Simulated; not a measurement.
## Single-point calculation of TiSi (part 1 of 2)

System: TiSi (slab, 24 atoms in the cell).
Method: DFT PBE, scalar-relativistic, plane waves, PAW, no spin polarisation.

The structure derives from an entry of the Crystallography Open Database. It belongs to a series of runs on one base structure; here: (0 1 1) slab cut from the bulk. Figures and captions count atoms from 1; the log counts them from 0 in places.

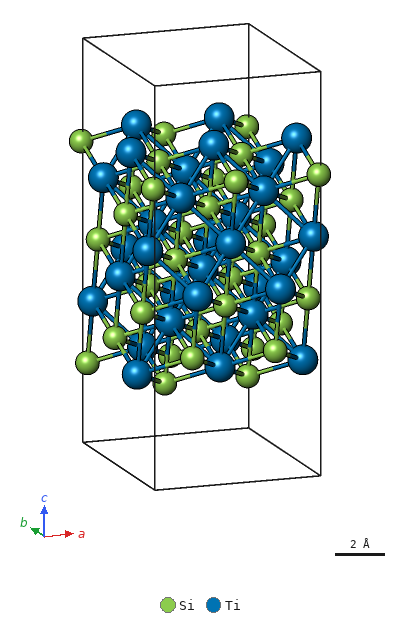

Figure 1. The input geometry (ball-and-stick view of the 2 × 1 repeat of the cell, with the vacuum cut short, seen slightly off an axis). An atom can appear more than once, as a periodic image.

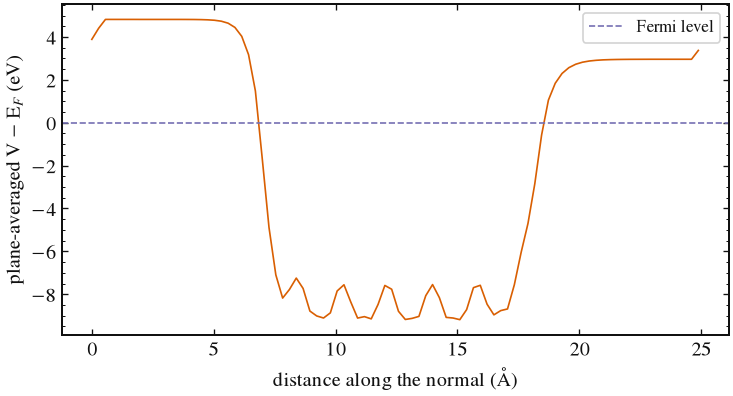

Figure 2. Plane average of the electrostatic potential energy of an electron across the cell, from the Fermi level. The vacuum level lies 2.96 eV above the Fermi level on the upper side and 4.82 eV on the lower.

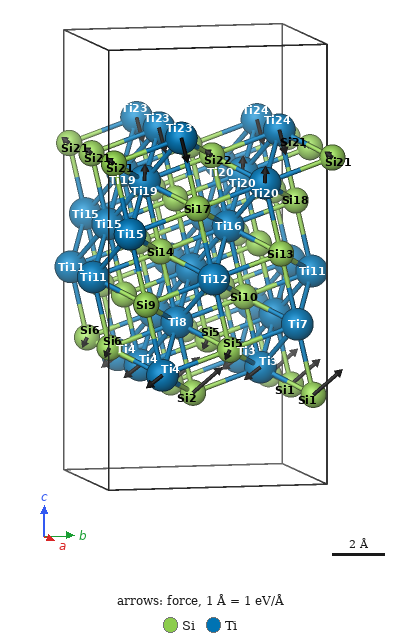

Figure 3. Forces on the atoms as black arrows (ball-and-stick view of the 2 × 1 repeat of the cell, with the vacuum cut short, seen slightly off an axis; atoms are numbered from 1 in the order of the input); the smallest are left out. The largest act on Si1, Si2 (1.53 eV/Å); Ti23, Ti24 (1.04 eV/Å); Ti3, Ti4 (0.83 eV/Å); Ti19, Ti20 (0.69 eV/Å). The geometry is not a stationary point of this energy.

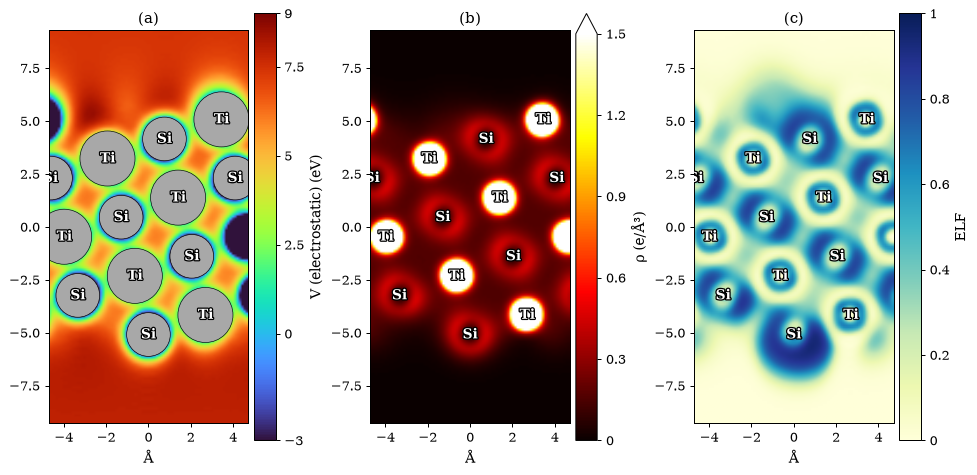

Figure 4. (a) electrostatic potential energy of an electron; (b) valence electron density; (c) electron localisation function on the (100) plane of the calculation cell, a cut from vacuum to vacuum. Grey discs, where drawn, cover atomic cores. The section cuts through Si and Ti sites. Ti–Si (2.85 Å): ρ at the midpoint is about 0.22 e/Å³; the ELF is about 0.35 at the midpoint. The density dies away to nearly zero in the vacuum. The strong features right at Ti lie inside the PAW spheres (semicore, d or f shells) and say nothing about bonding. The fields are those of the smooth PAW valence density.

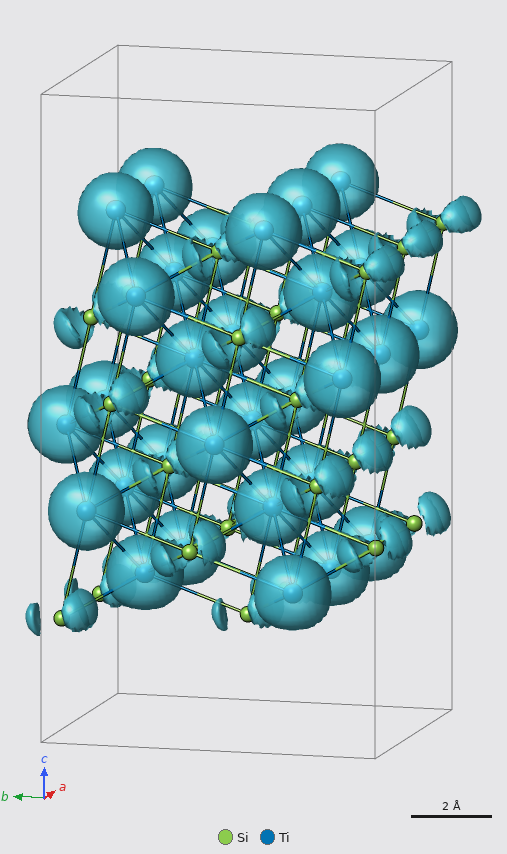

Figure 5. Isosurface of the valence charge density (pseudo) at 0.4 e/Å³ (cyan), seen at an oblique angle. Sticks mark near contacts. At this value the density breaks into separate islands; it holds about 60 % of the electrons treated as valence (semicore included). It is pinched off along the Ti–Si (2.63 Å), Ti–Ti (2.78 Å) and Ti–Si (2.85 Å) contacts. On the grid the lowest density along these lines, outside the cores, is 0.31 e/Å³ (Ti–Si, 2.63 Å), 0.25 e/Å³ (Ti–Ti, 2.78 Å) and 0.21 e/Å³ (Ti–Si, 2.85 Å).

The input and output of the run follow.

Input
```yaml
crystal:
  lattice:
    - [3.629669488, 0.0, 0.0]
    - [0.0, 8.7190613395, 0.0]
    - [0.0, 0.0, 25.1613899264]
  atoms:
    - { symbol: Si, position: [0.0, 0.9379076449, 0.2980761681] }
    - { symbol: Si, position: [0.5, 0.4379098202, 0.2980757431] }
    - { symbol: Ti, position: [0.5, 0.7465755938, 0.3347896416] }
    - { symbol: Ti, position: [0.0, 0.2465751147, 0.3347893418] }
    - { symbol: Si, position: [0.0, 0.5552428976, 0.3715027116] }
    - { symbol: Si, position: [0.5, 0.0552407039, 0.371503125] }
    - { symbol: Ti, position: [0.0, 0.8639080646, 0.4082163055] }
    - { symbol: Ti, position: [0.5, 0.363908113, 0.4082163358] }
    - { symbol: Si, position: [0.0, 0.1725735978, 0.4449301286] }
    - { symbol: Si, position: [0.5, 0.6725757731, 0.4449297037] }
    - { symbol: Ti, position: [0.5, 0.9812415466, 0.4816436022] }
    - { symbol: Ti, position: [0.0, 0.4812410676, 0.4816433024] }
    - { symbol: Si, position: [0.0, 0.7899088505, 0.5183566721] }
    - { symbol: Si, position: [0.5, 0.2899066567, 0.5183570855] }
    - { symbol: Ti, position: [0.0, 0.0985740175, 0.5550702661] }
    - { symbol: Ti, position: [0.5, 0.5985740659, 0.5550702963] }
    - { symbol: Si, position: [0.0, 0.4072395507, 0.5917840892] }
    - { symbol: Si, position: [0.5, 0.907241726, 0.5917836642] }
    - { symbol: Ti, position: [0.5, 0.2159074995, 0.6284975627] }
    - { symbol: Ti, position: [0.0, 0.7159070204, 0.6284972629] }
    - { symbol: Si, position: [0.0, 0.0245748033, 0.6652106327] }
    - { symbol: Si, position: [0.5, 0.5245726096, 0.6652110461] }
    - { symbol: Ti, position: [0.0, 0.3332399704, 0.7019242266] }
    - { symbol: Ti, position: [0.5, 0.8332400187, 0.7019242569] }
basis:
  ecutwfc: 420
kpoints:
  mp_grid: { grid: [10, 4, 1] }
hamiltonian:
  xc: pbe
scf:
  occupations: { method: gaussian, width: 0.1 }
output:
  forces: true
  stress: true
  eigenvalues: true
  write_density: true
  write_potential: true
  elf: true
  volumetric_format: npy
efield:
  axis: 3
  dipole_correction: true
  ramp_width: 0.04
```

Launch command:
```bash
dft run input.yaml --threads 2 --pin off --max-ram 5120MiB --backend cpu --events-out ev --progress --plain --runs-dir out
```

What the program printed
```
Warning: the atoms were moved onto the symmetric positions of the space group found under crystal.symmetry.tolerance 1.0e-5 (fractional; no operation is sought that the atoms, as they stand in a round, miss by more than twice it, and no atom is moved by as much as it), and the run uses the moved positions. Before a round's move an operation carried an atom to 2.18e-5 Å from where it should land, the largest such distance. Atom 0 (counting from 0) moved farthest, by 1.09e-5 Å; the longest move in fractions of the cell, of whichever atom, is 0.11 of the tolerance, in 1 round. To run the atoms as typed, lower crystal.symmetry.tolerance until the operations that they miss are no longer found, or set crystal.symmetry.detect: false (a key that needs symmetry detection or time reversal refuses this as the deck is read). The positions used, in the order of the run's atom list: position: [0.0, 0.9379087325500001, 0.2980759556]; position: [0.5, 0.43790873255000007, 0.2980759556]; position: [0.5, 0.74657535425, 0.3347894917]; position: [0.0, 0.24657535425000002, 0.3347894917]; position: [0.0, 0.5552418007500001, 0.3715029183]; position: [0.5, 0.05524180074999995, 0.3715029183]; position: [0.0, 0.8639080888, 0.40821632065]; position: [0.5, 0.3639080888, 0.40821632065]; position: [0.0, 0.1725746854500001, 0.44492991615]; position: [0.5, 0.6725746854500001, 0.44492991615]; position: [0.5, 0.9812413071, 0.4816434523]; position: [0.0, 0.4812413071, 0.4816434523]; position: [0.0, 0.7899077536, 0.5183568788]; position: [0.5, 0.28990775360000004, 0.5183568788]; position: [0.0, 0.09857404169999992, 0.5550702812]; position: [0.5, 0.5985740417000001, 0.5550702812]; position: [0.0, 0.4072406383500001, 0.5917838767]; position: [0.5, 0.90724063835, 0.5917838767]; position: [0.5, 0.21590725994999999, 0.6284974128]; position: [0.0, 0.71590725995, 0.6284974128]; position: [0.0, 0.02457370644999993, 0.6652108394]; position: [0.5, 0.52457370645, 0.6652108394]; position: [0.0, 0.33323999455, 0.70192424175]; position: [0.5, 0.83323999455, 0.70192424175];
Engine: dft, x86_64-unknown-linux-gnu
Pseudopotentials: kind: paw
Pseudopotential: Si, paw, valence charge 4, recommended cutoff 420 eV (normal), Si.paw
Pseudopotential: Ti, paw, valence charge 12, recommended cutoff 420 eV (normal), Ti.paw
Functional definition: PBE
  parameter kappa = 0.804
  parameter beta = 0.06672455060314922
  exchange = pbe_x(kappa = kappa, mu = beta*pi^2/3)
  correlation = pbe_c(beta = beta)
Crystal: 24 atoms, lattice volume = 796.290 Å³
Basis set: ecut = 420 eV, 15501 PW (Γ), exchange–correlation on 50×120×360 points (8 copies of the dense FFT grid, shifted against one another)
Bands: 120, of which v1, the nominal top of the filled ones, is band 96 counted from 1 (95 counted from 0)
Symmetry: 4 space group operations
Space group: Cm (ITA 8), of the structure as read, at distance tolerance 9.3e-5 Å
k-points: 18 of 40 (time reversal used)
Non-local potential: Si, projectors of the file, l = 0: 2, l = 1: 2, l = 2: 2
Non-local potential: Ti, projectors of the file, l = 0: 3, l = 1: 2, l = 2: 3, l = 3: 1
PAW form: soft (Blöchl's): semilocal exchange-correlation on the pseudo side does not see the compensation charge
PAW one-centre angular grid: Si, 110 points (default); XC on 64 Gauss nodes
PAW one-centre angular grid: Ti, 590 points (default); XC on 64 Gauss nodes
Initial density: superposition of atomic densities (neutral atoms: chi_scale 0, normalization atom), corrected by the library's trained network
Initial wavefunctions: pseudopotential atomic-orbital guess
Functional: x = pbe(κ = 0.804, μ = 0.2195149727645171), c = pbe(β = 0.06672455060314922)
```

Cost: the PBE single point behind this (24 atoms in its input) took 2.3 min of wall time on 2 threads of Intel Xeon Platinum 8488C (Sapphire Rapids), with a peak memory of 2.1 GiB. The host was shared, and the program was a development build.
